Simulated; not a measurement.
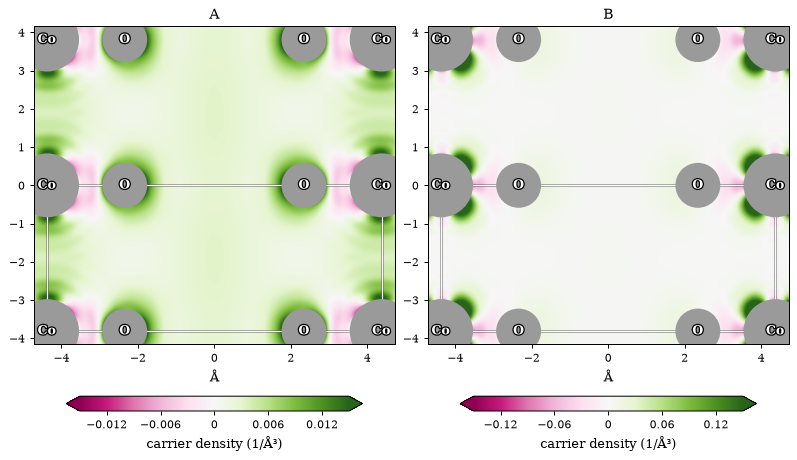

CoH₄Br₂O₂, doped once with holes and once with electrons (0.25 e in the calculation's cell of 9 atoms, uniform background, atoms fixed). Each panel shows the carrier's density (positive where it sits) on the (100) plane of the conventional cell; grey discs cover the cores. Cores are masked to 0.8 Å (Co), 0.4 Å (H), 0.8 Å (Br) and 0.6 Å (O).

Space group C2/m; spin-polarised. Net moment 2.8 μB in the 9-atom cell of the calculation; other magnetic orders weren't tried. Effective Hubbard U: 3.3 eV on Co d. The cell comes from a database of computed structures, not from a measurement.

These are results of DFT PBE+U, scalar-relativistic, plane waves, PAW, not measurements.

**Which panel shows the hole and which the electron?**

A is the hole: outside the cores it is densest at the edge of the masked core of Br; it divides as Br about 75 %, O about 15 %, Co about 10 % and H little. B is the electron: outside the cores it is densest at the edge of the masked core of Co; it divides as Br about 45 %, Co about 35 %, O about 15 % and H little. Shares are sums over atomic cells sized by the Bader volumes, which fill 10 % (Co), 10 % (H), 55 % (Br) and 30 % (O) of the cell, so only an excess over these marks a preference; they are shares of the net change, screening included, and the band-edge orbitals themselves can be more concentrated.

Run times: 2.4 min (hole) and 2.7 min (electron), on 2 threads of Arm Neoverse V1 (shared host).
